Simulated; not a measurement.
System: NaFeF3, space group Cmcm, 10 atoms in the cell, NaFeF3 type.

Space group Cmcm (No. 63). a = 3.138 Å, b = 10.209 Å, c = 7.459 Å, α = 90.00°, β = 90.00°, γ = 90.00°
| atom | site | symmetry | x | y | z |
| --- | --- | --- | --- | --- | --- |
| Na | 4c | m2m | 0.5000 | 0.2457 | 0.2500 |
| Fe | 4a | 2/m.. | 0.0000 | 0.0000 | 0.0000 |
| F | 4c | m2m | 0.0000 | 0.0842 | 0.2500 |
| F | 8f | m.. | 0.5000 | 0.1278 | 0.9437 |

Method: DFT LDA+U, scalar-relativistic, plane waves, PAW, Ueff = 1 eV on Fe atom 3 d; Ueff = 1 eV on Fe atom 4 d, spin-polarised, 6×6×3 k mesh, 420 eV cutoff.

How will the Fe d shell be filled?

Counting eigenvalues over 0.6 as filled, Fe (atom A) has 6 filled d states (d⁶), 3 up and 3 down, low spin; the eigenvalues sum to 6.5; Fe (atom B) has 6 filled d states (d⁶), 1 up and 5 down, high spin; the eigenvalues sum to 6.3. The small eigenvalues come from mixing with neighbours' orbitals.

Start of the run: random orbitals: pairs, low filling. Such runs often end in metastable states, so this need not be the lowest one. The atoms aren't at rest in this cell (largest force 1.0 eV/Å), so the relaxed material can differ. The shell occupations typed at the start changed during the run. The occupations of the open shells lower the symmetry of the state. The cell is at −10 GPa in this functional.

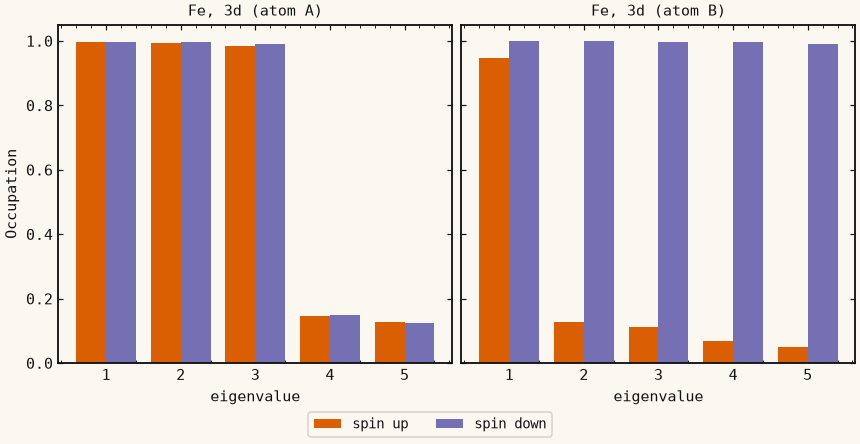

Eigenvalues of the local occupation matrix of the d shell, one panel for each unlike atom (Löwdin-orthogonalised atomic projectors).

Cost: the run behind this (10 atoms in its input) took 29 s of wall time on 8 threads of Arm Neoverse V2, with a peak memory of 1.1 GiB. Launch command: `dft run input.yaml --threads 8 --pin off --max-ram 12288MiB --backend cpu --events-out ev --progress --plain --runs-dir out`. The host was shared, so the time is rough. The program was a development build.
